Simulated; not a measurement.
The calculation's input:

```
crystal:
  lattice:
    - [1.7260585731, 0.9965403818, 9.909]
    - [-1.7260585731, 0.9965403818, 9.909]
    - [0.0, -1.9930807637, 9.909]
  atoms:
    - { symbol: "Y", position: [0.21683, 0.21683, 0.21683] }
    - { symbol: "Y", position: [0.78317, 0.78317, 0.78317] }
    - { symbol: Cl, position: [0.3883, 0.3883, 0.3883] }
    - { symbol: Cl, position: [0.6117, 0.6117, 0.6117] }
basis:
  ecutwfc: 500
kpoints:
  mp_grid: { grid: [12, 12, 12] }
hamiltonian:
  xc: r2scan
scf:
  occupations: { method: gaussian, width: 0.15 }
output:
  forces: true
  stress: true
  eigenvalues: true
  write_density: true
  write_potential: true
  elf: true
  volumetric_format: npy
```

Command:

```sh
dft run input.yaml --threads 1 --pin off --max-ram 2560MiB --backend cpu --events-out ev --progress --plain --runs-dir out
```

Below, planes, directions and counts refer to the conventional cell (a = 3.45 Å, b = 3.45 Å, c = 29.73 Å, α = 90.00°, β = 90.00°, γ = 120.00°).

Space group R-3m; changed on purpose from its base cell (strain -0.080 along x and y, +0.080 along z, atoms carried along); not relaxed (largest force 0.4 eV/Å); computed pressure about 7 GPa in this cell.

Method: DFT r2SCAN, scalar-relativistic, plane waves, PAW.

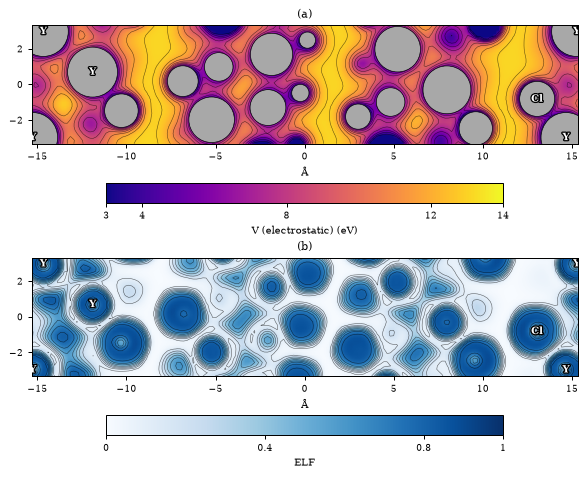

YCl. (a) electrostatic potential energy of an electron; (b) electron localisation function on the (111) plane of the conventional cell. Grey discs cover the atomic cores in the potential map.

### What do the fields say about this system?

The section cuts through Y and Cl sites.
Atoms just off the plane (Y, 0.4 Å away and Cl, 0.3 Å away) can leave unmarked features too.
Y–Cl (2.71 Å): the ELF peaks at about 0.85 in the valence shell of Cl, 0.8 Å from its nucleus, and is about 0.20 at the midpoint (no localised pair shows between them).
The ELF has a maximum of about 0.85 in the space between the atoms, on no atom or two-centre bond.
The features right at Y lie inside the PAW spheres, where the map follows smoothed inner orbitals and isn't to be read closely.
Outside the cores the potential energy rises away from the atoms and is highest about 2.4 Å from the nearest atoms; its zero is arbitrary.

### Does the calculation give a band gap?

It has no gap at the Fermi level in this calculation.

The r2SCAN single point behind this (4 atoms in its input) took 67 s (wall time) on one thread of Arm Neoverse V2, with a peak memory of 0.87 GiB. The host was shared, so the time is rough. The program was a development build.
